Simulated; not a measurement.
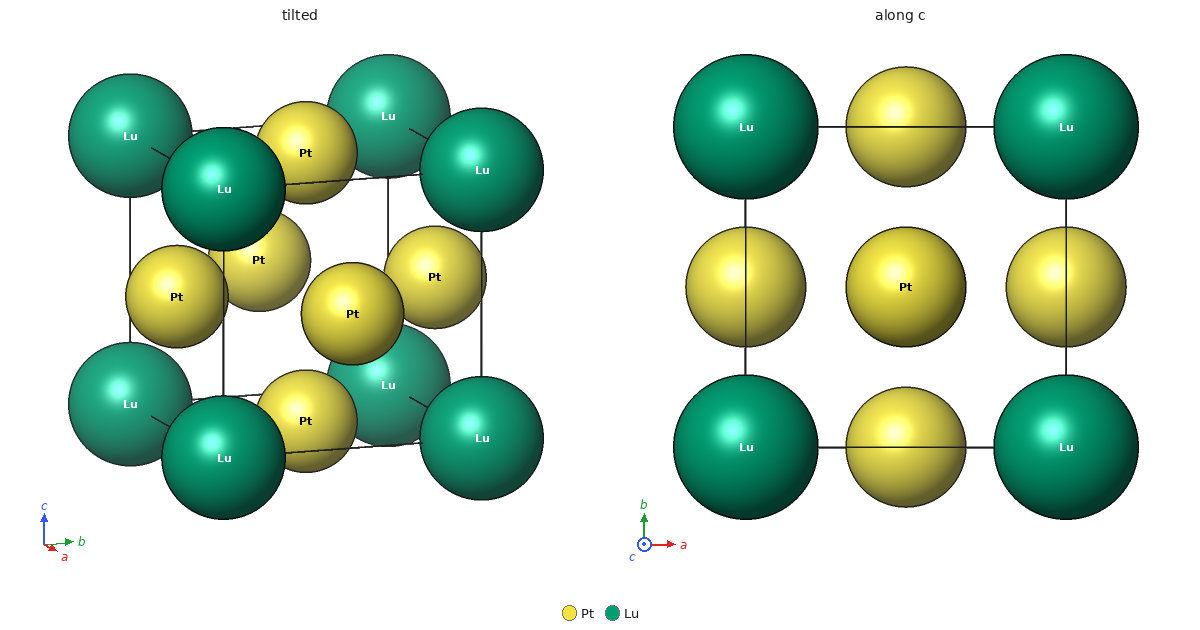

The crystal in a spheres-only representation, seen slightly off an axis and along the c axis. The conventional unit cell is drawn as a box. Cell: a = 4.01 Å, b = 4.01 Å, c = 4.01 Å, α = 90.00°, β = 90.00°, γ = 90.00°.

Where the cell comes from: a structure as deposited in the Crystallography Open Database, scaled to 98.4 % of the listed volume. No relaxation was applied. It went into a calculation with the program.

Q: Notes on the structure:

A: The formula is LuPt3. Its lattice is primitive cubic, its space group Pm-3m (No. 221). In terms of structure types, this is Cu₃Au (L1₂) type. The cell has 4 atoms, namely 1 Lu, 3 Pt. Pt is surrounded by eight Pt and four Lu in a cuboctahedral arrangement (about 2.8 Å to Pt, 2.8 Å to Lu). Lu bonds to twelve Pt in a cuboctahedral arrangement at about 2.8 Å.

Setup: unnamed code, DFT, PAW plane waves, PBE, spin-orbit; a 420 eV plane-wave basis, k-point mesh 6×6×6, Fermi-Dirac smearing of 0.015 eV, no moments seeded, so the run stays non-magnetic, spinor wavefunctions.

Q: Does it come out as a metal, or with a gap?

A: No gap: in this calculation bands cross the Fermi level.

Q: List the Bader charges.

A: Lu +1.64 e; Pt -0.55 e.

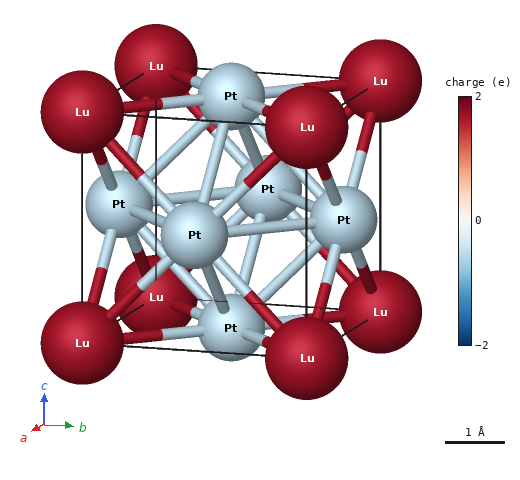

The atoms coloured by those charges. The run's cell of 4 atoms is drawn.

Q: Is the structure relaxed at this level of theory?

A: No. All forces vanish to within 0.01 eV/Å. The pressure is 11.7 GPa, so the cell would expand.

The run behind this (4 atoms in its input) took 2.2 min of wall time on 2 threads of Arm Neoverse N1, with a peak memory of 0.88 GiB. Launch command: `dft run input.yaml --threads 2 --pin off --max-ram 5120MiB --backend cpu --events-out ev --progress --plain --runs-dir out`. The host was shared, and the program was a development build.
